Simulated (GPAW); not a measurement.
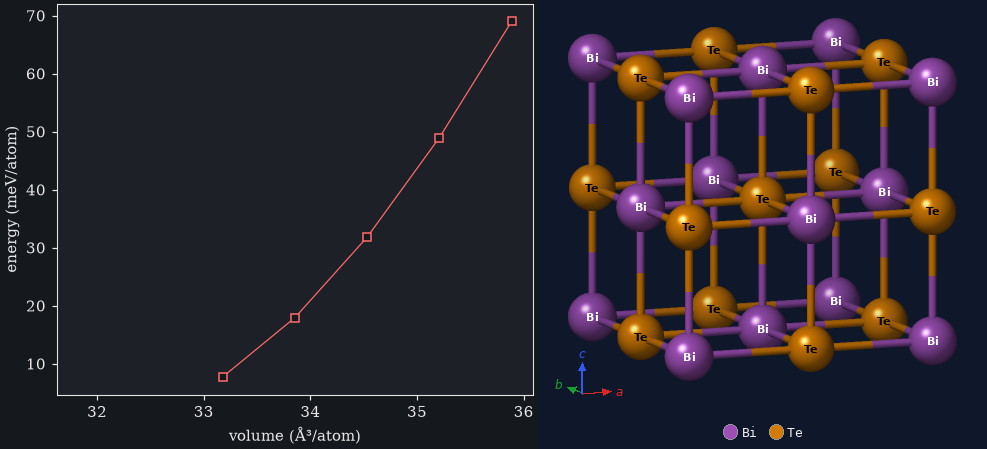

The plot gives the computed energy against volume for BiTe, space group Fm-3m (No. 225). The conventional cell is drawn beside the plot.

Cell as given: a = 4.575 Å, b = 4.575 Å, c = 4.575 Å, α = 60.00°, β = 60.00°, γ = 60.00°; 2 atoms.

Calculation (GPAW 26.7.0): PAW DFT in plane waves, on a grid or in atomic orbitals, no spin polarisation; energies at scaled volumes of the given cell, shape and fractions fixed, counted from the fit's minimum, third-order Birch-Murnaghan fit. Level: LDA.

| setting | value |
| --- | --- |
| k mesh | 7×7×7 |
| occupations | Fermi–Dirac |
| smearing width | 0.05 eV |
| potentials | GPAW PAW data sets (gpaw data 1.2.1) |
| wave cutoff | 600 eV |
| program settings | basis pw |

The points at volume 31.82 Å³/atom and 32.50 Å³/atom are left out of the plot. What values does the calculation give there?

```tsv
volume (Å³/atom)	energy (meV/atom)
31.82	0.09
32.50	1.60
```

Limits of the calculation: spin-orbit coupling left out, heavy elements.

The LDA equation of state behind this (2 atoms in its input) needed 2.4 min of wall time on one thread of Arm Neoverse V1. The host was shared with other jobs, which can slow a run.
